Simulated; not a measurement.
# Single-point calculation, with input and output: GeAs

The run: single-point calculation of GeAs (I4mm, 2 atoms in the cell). Method and program: DFT PBE, scalar-relativistic, plane waves, PAW, no spin polarisation.

The structure derives from an entry of the Crystallography Open Database. Figures and captions count atoms from 1; the log counts them from 0 in places.

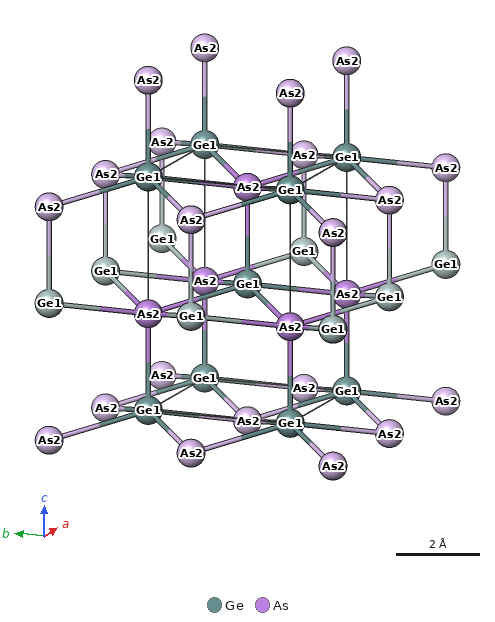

**Figure 1.** The structure as given in the input (ball-and-stick view of the cell 2 times as large as that of the calculation, set on its symmetry axes, seen at an oblique angle; neighbours outside the cell are drawn fainter; atoms are numbered from 1 in the order of the input). Near neighbours in the crystal (not all of them lie inside the picture): Ge has 5 As at 2.41 to 2.67 Å; As has 5 Ge at 2.41 to 2.67 Å.

Input:
```yaml
crystal:
  lattice:
    - [-1.8575004293, 1.8575004293, 2.9160006738]
    - [1.8575004293, -1.8575004293, 2.9160006738]
    - [1.8575004293, 1.8575004293, -2.9160006738]
  atoms:
    - { symbol: Ge, position: [0.0, 0.0, 0.0] }
    - { symbol: As, position: [0.414, 0.414, 0.0] }
basis:
  ecutwfc: 420
  ecutrho_ratio: 4
kpoints:
  mp_grid: { grid: [12, 12, 12] }
hamiltonian:
  xc: pbe
scf:
  occupations: { method: gaussian, width: 0.05 }
output:
  forces: true
  stress: true
  eigenvalues: true
```

Hardware: 4 threads of Arm Neoverse V2, 24 GiB of memory available, shared host.

Run as:
```bash
dft run input.yaml --threads 4 --pin off --max-ram 9216MiB --backend cpu --events-out ev --progress --plain --runs-dir out
```

What the program printed:
```
Engine: dft, aarch64-unknown-linux-gnu
Pseudopotentials: kind: paw
Pseudopotential: Ge, paw, valence charge 14, recommended cutoff 420 eV (normal), Ge.paw
Pseudopotential: As, paw, valence charge 15, recommended cutoff 420 eV (normal), As.paw
Functional definition: PBE
  parameter kappa = 0.804
  parameter beta = 0.06672455060314922
  exchange = pbe_x(kappa = kappa, mu = beta*pi^2/3)
  correlation = pbe_c(beta = beta)
Crystal: 2 atoms, lattice volume = 40.244 Å³
Basis set: ecut = 420 eV, 797 PW (Γ), exchange–correlation on 54×54×54 points (8 copies of the dense FFT grid, shifted against one another)
Bands: 19, of which v1, the nominal top of the filled ones, is band 15 counted from 1 (14 counted from 0)
Symmetry: 8 space group operations
Space group: I4mm (ITA 107), of the structure as read, at distance tolerance 3.4e-5 Å
k-points: 163 of 1728 (time reversal used)
Non-local potential: Ge, projectors of the file, l = 0: 2, l = 1: 2, l = 2: 3, l = 3: 1
Non-local potential: As, projectors of the file, l = 0: 2, l = 1: 2, l = 2: 3, l = 3: 1
PAW form: soft (Blöchl's): semilocal exchange-correlation on the pseudo side does not see the compensation charge
PAW one-centre angular grid: Ge, 590 points (default); XC on 64 Gauss nodes
PAW one-centre angular grid: As, 590 points (default); XC on 64 Gauss nodes
Initial density: superposition of atomic densities (neutral atoms: chi_scale 0, normalization atom), corrected by the library's trained network
Initial wavefunctions: pseudopotential atomic-orbital guess
Functional: x = pbe(κ = 0.804, μ = 0.2195149727645171), c = pbe(β = 0.06672455060314922)
SCF iter   1: F=—  HF=-9150.971472 eV  |F-HF|=—  |Δ(HF+E_count)|=         —  Δρ=1.10e-3  dr2=3.05e-4  ethr=1.77e-3  ⟨swp⟩=5.8  Hψ=14871  notcnv=0
preconditioner: auto → Kerker (q_TF=auto, 2.583 Å⁻¹)  [metal: Δε(μ)=0.017 eV  Ē_g=20.632 eV  σ=0.050 eV  W_gap=0.19  n_scr=14 (ndim 8)  ℏωp=25.5 eV  f_vac=0.000  D(μ)=0.93/eV (n_scr^D=8)]
SCF iter   2: F=—  HF=-9150.971189 eV  |F-HF|=—  |Δ(HF+E_count)|=   2.84e-4  Δρ=7.17e-4  dr2=1.61e-4  ethr=1.05e-6  ⟨swp⟩=2.0  Hψ=5442  notcnv=0
SCF iter   3: F=—  HF=-9150.971268 eV  |F-HF|=—  |Δ(HF+E_count)|=   7.95e-5  Δρ=3.35e-4  dr2=4.23e-5  ethr=5.56e-7  ⟨swp⟩=2.0  Hψ=4581  notcnv=0
SCF iter   4: F=—  HF=-9150.971292 eV  |F-HF|=—  |Δ(HF+E_count)|=   2.36e-5  Δρ=1.46e-4  dr2=4.48e-6  ethr=1.46e-7  ⟨swp⟩=2.0  Hψ=3771  notcnv=0
SCF iter   5: F=—  HF=-9150.971290 eV  |F-HF|=—  |Δ(HF+E_count)|=   2.11e-6  Δρ=4.57e-5  dr2=5.70e-7  ethr=1.54e-8  ⟨swp⟩=2.0  Hψ=4502  notcnv=0
SCF iter   6: F=—  HF=-9150.971290 eV  |F-HF|=—  |Δ(HF+E_count)|=   2.60e-7  Δρ=7.34e-6  dr2=3.17e-8  ethr=3.45e-10  ⟨swp⟩=3.4  Hψ=12558  notcnv=0
SCF iter   7: F=-9150.971290 eV  HF=-9150.971290 eV  |F-HF|=4.58e-9  |Δ(HF+E_count)|=   4.01e-8  Δρ=4.62e-6  dr2=6.05e-9  ethr=1.09e-10  ⟨swp⟩=4.0  Hψ=10816  notcnv=0
SCF 1 converged in 7 iterations: F = -9150.971290 eV  dr2 = 6.05e-9
  greatest PAW one-centre occupation: 0.999 electrons in one spin orbital (limit 2), on the As atom at site 1 (counted from 0), in its partial waves of l = 2
```

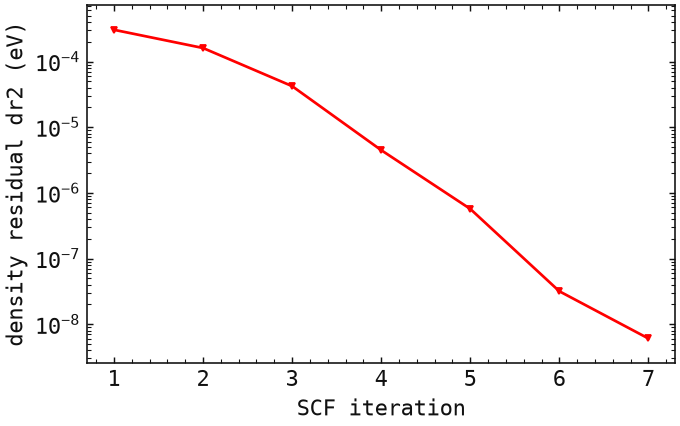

**Figure 2.** Convergence of the self-consistent field: density residual dr2 against the SCF iteration. The residual falls at every step.

```
SCF converged after 7 iterations
Free energy (F): -9150.971290 eV
Harris-Foulkes:  -9150.971290 eV  (|F-HF|=4.58e-9)
Internal energy: -9150.970124 eV  (E = F + TS)
E sigma→0 (E₀):  -9150.970707 eV
Entropy (-TS):   -0.001166 eV (-0.583 meV/atom)
Fermi energy:    10.657938 eV
--- Per-component energies (eV) ---
  E_band       = -347.242851
  E_kinetic    = 214.285011
  E_local      = -3863.828665  (includes V_loc(G=0)·N_el)
  E_nonlocal   = -253.618496
  E_hartree    = 1888.777332
  E_xc         = -155.128968
  E_vxc        = -144.286674  (∫ρ·V_xc dr)
  E_paw        = -3853.173824  (= ΣΔE_a)
  E_vpaw       = -77.349401  (= ΣTr[D̂ρ^β])
  E_aug_tail   = 0.000285  (compensation charges beyond the density's cutoff)
  E_ewald      = -3128.282800
  E_smearing   = -0.001166  (= −TS)
  E_closure    = 0.000000  (closes the sum)
  Σ components = -9150.971290   (vs F -9150.971290, Δ=0.00e0)
--- Forces (eV/Å), atoms counted from 1 ---
  atom   1  Ge    -0.00000000     0.00000000    -0.70987746
  atom   2  As     0.00000000    -0.00000000     0.70987468
  max |Σ_I F_I| component: 2.78e-6 eV/Å
--- Stress (GPa, compression-positive) ---
        1.147832       0.000000      -0.000000
        0.000000       1.147832       0.000000
       -0.000000      -0.000000       8.324293
  P = ⅓ Tr σ = 3.5400 GPa (35.400 kbar)
--- Band table (eV; the first three rows and the last of 163) ---
  k-point 0: bands = ["-25.0417", "-25.0388", "-25.0235", "-25.0196", "-25.0196", "-14.0505", "-14.0491", "-14.0426", "-14.0286", "-14.0286", "-3.4243", "8.1030", "9.6760", "9.6760", "9.7000", "14.6509", "14.9734", "14.9734", "16.6935"]
  k-point 1: bands = ["-25.0418", "-25.0385", "-25.0234", "-25.0196", "-25.0194", "-14.0515", "-14.0480", "-14.0423", "-14.0290", "-14.0280", "-3.2910", "7.1192", "9.3599", "9.3914", "10.9317", "14.4769", "14.7109", "14.8631", "17.2942"]
  k-point 2: bands = ["-25.0420", "-25.0376", "-25.0231", "-25.0198", "-25.0191", "-14.0545", "-14.0451", "-14.0414", "-14.0299", "-14.0265", "-2.8960", "5.8915", "8.6536", "8.6796", "12.3484", "13.3448", "14.1062", "15.2134", "18.0169"]
  k-point 162: bands = ["-25.0409", "-25.0395", "-25.0241", "-25.0172", "-25.0172", "-14.0554", "-14.0519", "-14.0478", "-14.0196", "-14.0196", "-0.7948", "2.3691", "7.1331", "7.5625", "7.5625", "13.8380", "19.0238", "19.0238", "20.4326"]
```

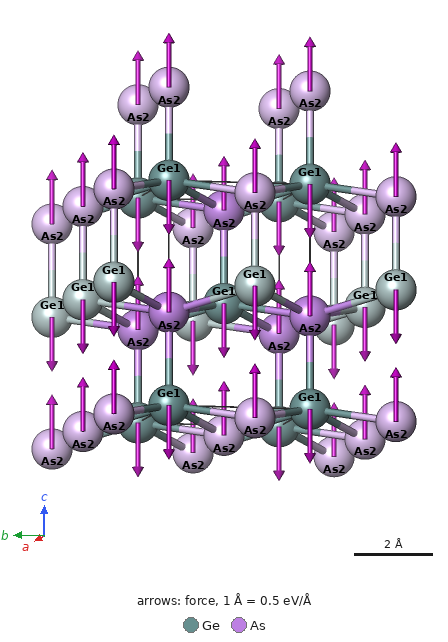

**Figure 3.** Forces on the atoms as pink arrows (ball-and-stick view of the cell 2 times as large as that of the calculation, set on its symmetry axes, seen at an oblique angle; neighbours outside the cell are drawn fainter; atoms are numbered from 1 in the order of the input). The largest act on Ge1 (0.71 eV/Å); As2 (0.71 eV/Å). The geometry is not a stationary point of this energy.

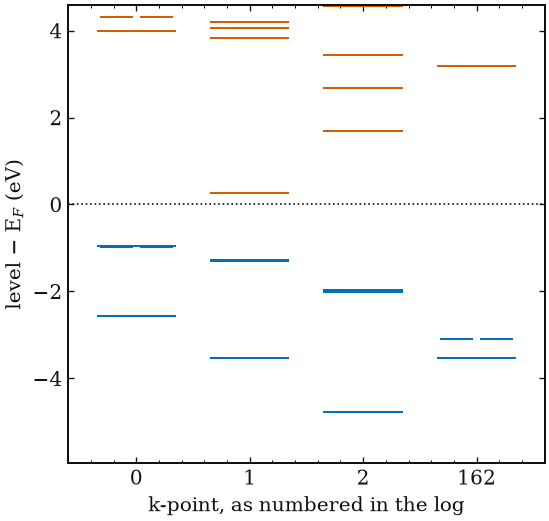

**Figure 4.** Kohn–Sham levels near the Fermi level (dotted) at the few k-points that the log prints; levels within 0.02 eV of each other stand side by side. The system is metallic on the full mesh.

Key numbers:

| quantity | value |
| --- | --- |
| outcome | converged |
| space group (tolerance 0.01 Å) | I4mm (107) |
| electrons treated | 29 |
| free energy | −9150.9713 eV |
| Fermi energy | 10.658 eV |
| gap on the k-point mesh | none (metallic) |
| pressure | 3.54 GPa |
| largest force (length of the vector) | 0.710 eV/Å |
| wall time | 3.3 s (CPU time 11 s) |
| peak memory | 0.44 GiB |
